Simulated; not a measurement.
```xyz
12
Lattice="12.5353 0.0000 -0.0689 0.0000 4.1990 0.0000 -1.2438 0.0000 5.4956" Properties=species:S:1:pos:R:3 pbc="T T T"
Bi    1.5572    0.0000    1.7324
Bi    7.8249    2.0995    1.6980
Bi    3.4666    2.0995    3.7287
Bi    9.7342    0.0000    3.6943
Bi   -0.0988    2.0995    4.3408
Bi    6.1688    0.0000    4.3063
Bi    5.1226    0.0000    1.1204
Bi   11.3903    2.0995    1.0859
Pd    1.7645    0.0000    4.5542
Pd    8.0322    2.0995    4.5197
Pd    3.2593    2.0995    0.9069
Pd    9.5269    0.0000    0.8725
```

Space group C2/m; changed on purpose from its base cell (volume × 0.97, shape and atoms relaxed); computed pressure about 2 GPa in this cell.

All numbers below come from DFT PBEsol, scalar-relativistic, plane waves, PAW.

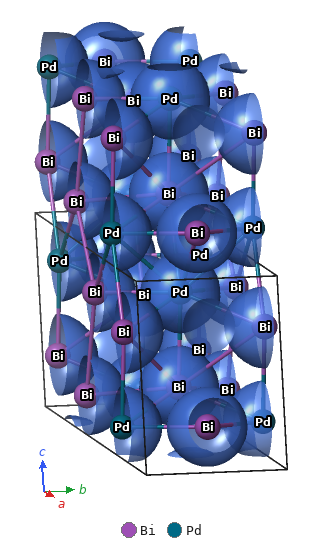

Bi2Pd. Isosurface of the valence electron density at 0.4 e/Å³ (blue), seen slightly off an axis. Sticks mark near contacts.

In a PAW calculation such maps are meaningful between the atoms, not at the nuclei.

What does this surface tell about the bonding?

Answer. At this value the density breaks into separate islands; it holds about 80 % of the electrons treated as valence (semicore included). It bridges none of the near contacts. It is pinched off along the sampled Pd–Pd (2.81 Å), Bi–Pd (2.82 Å), Bi–Bi (3.25 Å) and Bi–Pd (2.95 Å) contacts. On the grid the lowest density along these lines, outside the cores, is 0.28 e/Å³ (Pd–Pd, 2.81 Å), 0.33 e/Å³ (Bi–Pd, 2.82 Å), 0.21 e/Å³ (Bi–Bi, 3.25 Å) and 0.26 e/Å³ (Bi–Pd, 2.95 Å).

Cost: a run of the PBEsol fixed-volume relaxation behind this (6 atoms in its input) took 1.8 min on 2 threads of Intel Xeon 6975P-C (Granite Rapids), with a peak memory of 1.2 GiB. Command: `dft run input.yaml --threads 2 --pin off --max-ram 5120MiB --backend cpu --events-out ev --progress --plain --runs-dir out`. The host was shared with other jobs. The program was a development build.
